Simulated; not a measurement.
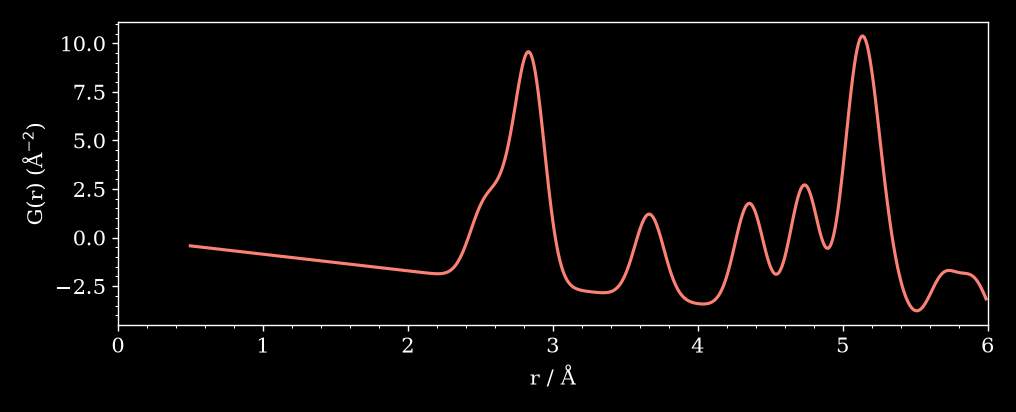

Computed X-ray G(r), with each pair weighted by the product of the atomic numbers (X-ray weights at Q = 0) and a uniform peak width σ = 0.10 Å. There is no Q-range truncation.

Candidate structures:

A. 
Space group P6/mmm (No. 191). a = 4.358 Å, b = 4.358 Å, c = 2.675 Å, α = 90.00°, β = 90.00°, γ = 120.00°
```csv
atom,site,symmetry,x,y,z
Rh,1a,6/mmm,0.0000,0.0000,0.0000
Rh,2d,-6m2,0.3333,0.6667,0.5000
```

B. 
```
Rh
1.0
     2.70122    0.00000    0.00000
    -1.35061    2.33933    0.00000
     0.00000    0.00000    4.35802
Rh
2
Direct
  0.33333 0.66667 0.25000
  0.66667 0.33333 0.75000
```

C. 
```yaml
crystal:
  lattice:
    - [3.89944, 0.00000, 0.00000]
    - [0.00000, 3.89944, 0.00000]
    - [0.00000, 0.00000, 3.89944]
  atoms:
    - { symbol: Rh, position: [0.00000, 0.00000, 0.00000] }
    - { symbol: Rh, position: [0.00000, 0.50000, 0.50000] }
    - { symbol: Rh, position: [0.50000, 0.00000, 0.50000] }
    - { symbol: Rh, position: [0.50000, 0.50000, 0.00000] }
```

D. 
```
CELL_PARAMETERS angstrom
5.61572 0.00000 0.00000
0.00000 5.61572 0.00000
0.00000 0.00000 5.61572
ATOMIC_POSITIONS crystal
Rh 0.75000 0.75000 0.75000
Rh 0.00000 0.50000 0.00000
Rh 0.75000 0.25000 0.25000
Rh 0.00000 0.00000 0.50000
Rh 0.25000 0.75000 0.25000
Rh 0.50000 0.50000 0.50000
Rh 0.25000 0.25000 0.75000
Rh 0.50000 0.00000 0.00000
```

Origins: A, coordinates from a relaxation with DFT, revPBE, plane waves (420 eV) with PAW, scalar-relativistic; the starting structure was generated, so it need not be a known form of this composition; B, the geometry relaxed with DFT, r2SCAN, plane waves (500 eV) with PAW, scalar-relativistic; the starting structure was generated, so it need not be a known form of this composition; C, the geometry relaxed with the program, DFT, BLYP, plane waves (420 eV) with PAW, scalar-relativistic; D, the geometry relaxed with the program, DFT, BLYP, plane waves (420 eV) with PAW, scalar-relativistic; the starting structure was generated, so it need not be a known form of this composition.

From which structure was the curve computed?

Answer. Candidate A, Rh, P6/mmm (first clear peaks at 2.83 Å (Rh–Rh) and 3.67 Å (Rh–Rh)). The others: D would give first clear peaks at 2.43 Å (Rh–Rh) and 3.97 Å (Rh–Rh); B would give first clear peaks at 2.69 Å (Rh–Rh) and 3.80 Å (Rh–Rh); C would give first clear peaks at 2.76 Å (Rh–Rh) and 3.90 Å (Rh–Rh).

Wall times: revPBE relaxation (3 atoms), 7 s on 2 threads; BLYP relaxation (2 runs), 6.4 to 7.8 s each on 2 to 4 threads; r2SCAN relaxation (2 atoms), 2.8 min on 2 threads. They ran on various Arm Neoverse and Intel Xeon processors (where recorded). Launch command of the longest: `dft run input.yaml --threads 2 --pin off --max-ram 6144MiB --backend cpu --events-out ev --progress --plain --runs-dir out`. Each time covers all that its run computed. Some hosts were shared, so the times are rough. The program was a development build.
